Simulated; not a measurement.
SrCuO2

Input

```
crystal:
  lattice:
    - [3.574, 0.0, 0.0]
    - [1.787, 8.166, 0.0]
    - [0.0, 0.0, 7.822]
  atoms:
    - { symbol: Sr, position: [0.6686, 0.6628, 0.125] }
    - { symbol: Sr, position: [0.6686, 0.6628, 0.625] }
    - { symbol: Sr, position: [0.3314, 0.3372, 0.375] }
    - { symbol: Sr, position: [0.3314, 0.3372, 0.875] }
    - { symbol: Cu, position: [0.939, 0.122, 0.125], spin: 1.0 }
    - { symbol: Cu, position: [0.939, 0.122, 0.625], spin: -1.0 }
    - { symbol: Cu, position: [0.061, 0.878, 0.375], spin: -1.0 }
    - { symbol: Cu, position: [0.061, 0.878, 0.875], spin: 1.0 }
    - { symbol: O, position: [0.055, 0.89, 0.125] }
    - { symbol: O, position: [0.055, 0.89, 0.625] }
    - { symbol: O, position: [0.945, 0.11, 0.375] }
    - { symbol: O, position: [0.945, 0.11, 0.875] }
    - { symbol: O, position: [0.822, 0.356, 0.125] }
    - { symbol: O, position: [0.822, 0.356, 0.625] }
    - { symbol: O, position: [0.178, 0.644, 0.375] }
    - { symbol: O, position: [0.178, 0.644, 0.875] }
magnetization:
  spin_polarized: true
scf:
  occupations: { method: gaussian, width: 0.02 }
output:
  forces: true
  stress: true
  eigenvalues: true
  populations: true
  write_density: true
  write_potential: true
  elf: true
  volumetric_format: npy
hamiltonian:
  hubbard: { sites: [{ species: Cu, l: d, u_eff: 8.0 }] }
  xc: pbe
kpoints:
  mp_grid: { grid: [8, 4, 4] }
```

Launched as:

```sh
dft run input.yaml --threads 4 --pin off --max-ram 8192MiB --backend cpu --events-out ev --progress --plain --runs-dir out
```

Below, planes, directions and counts refer to the cell of the magnetic structure (a = 16.33 Å, b = 3.57 Å, c = 7.82 Å, α = 90.00°, β = 90.00°, γ = 90.00°).

Space group Cmcm; not relaxed (largest force 0.6 eV/Å); computed pressure about 5 GPa in this cell; Hubbard U of 8 eV on Cu d only; spin-polarised.

Level of theory: DFT PBE+U, scalar-relativistic, plane waves, PAW.

Core electrons are frozen (PAW), and the valence fields are smoothed inside the atomic spheres.

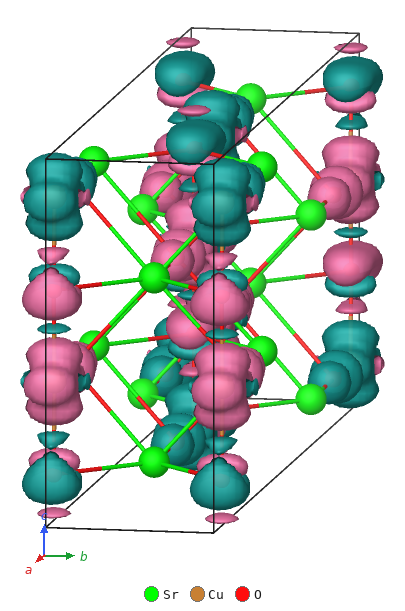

Figure 1. Isosurfaces of the spin density at +0.02 (teal) and −0.02 e/Å³ (pink), seen slightly off an axis. Sticks mark near contacts.

Where is the spin, and how is it ordered?

The spin density sits on Cu: +0.5 μB (×4) and −0.5 μB (×4) in one cell of 32 atoms, with smaller moments on O (±0.07 μB): antiferromagnetic in this solution, which needn't be the ground state, with some nearest magnetic neighbours parallel and some opposed. The cell of the calculation (16 atoms) carries 0.0 μB of net spin moment.

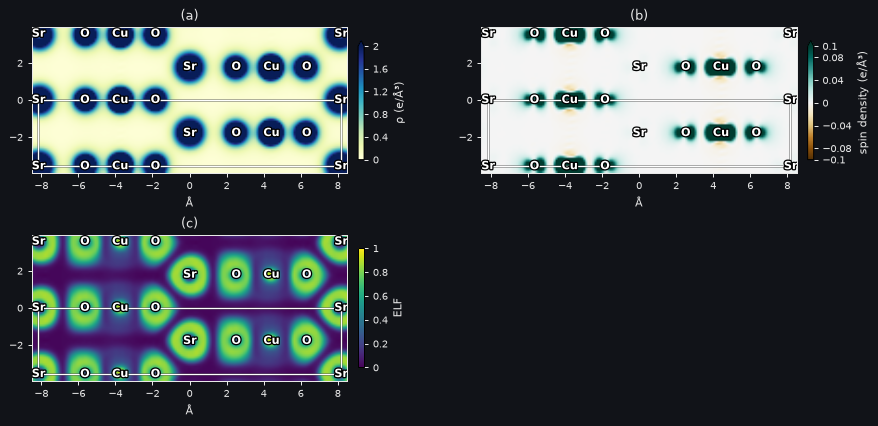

Figure 2. (a) valence pseudo-density; (b) spin density (up minus down); (c) ELF on the (001) plane of the cell of the magnetic structure.

Read the bonding off the picture.

The section cuts through Sr, Cu and O sites. Cu–O (1.89 Å): ρ is about 0.76 e/Å³ halfway; the ELF peaks at about 0.85 in the valence shell of O, 0.6 Å from its nucleus, and is about 0.25 at the midpoint (no shared electron pair shows on this line). Sr–O (2.51 Å): ρ is about 0.25 e/Å³ halfway; the ELF is about 0.10 at the midpoint (a closed-shell, largely ionic contact). Sr–O (2.58 Å): ρ is about 0.22 e/Å³ halfway; the ELF is about 0.10 at the midpoint (a closed-shell, largely ionic contact). Between the atoms the lowest density in this plane is 0.02 e/Å³. The features right at Sr and Cu lie inside the PAW spheres, where the map follows smoothed inner orbitals and isn't to be read closely.

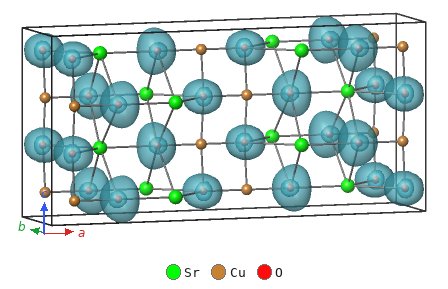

Figure 3. Isosurface of the electron localisation function at 0.7 (cyan), seen slightly off an axis. Only the valence region is drawn (cores and ρ < 0.01 e/Å³ removed). Sticks mark near contacts.

Describe the localisation domains.

At this value the surface marks out 16 regions wrapped around O (the valence shell of each), counted in one cell of 32 atoms. Any copies at cell faces, edges or corners count once.

Does the calculation make it a metal, or give it a gap?

It is gapped, with a Kohn–Sham gap of 1.7 eV on the k-point mesh (the band edges may lie off the mesh, which would make the gap smaller).

Time and hardware: the PBE+U single point behind this (16 atoms in its input) needed 43 s of wall time on 4 threads of Intel Xeon Platinum 8559C (Emerald Rapids), with a peak memory of 2.7 GiB. The host was shared, so the time is rough. The program was a development build.
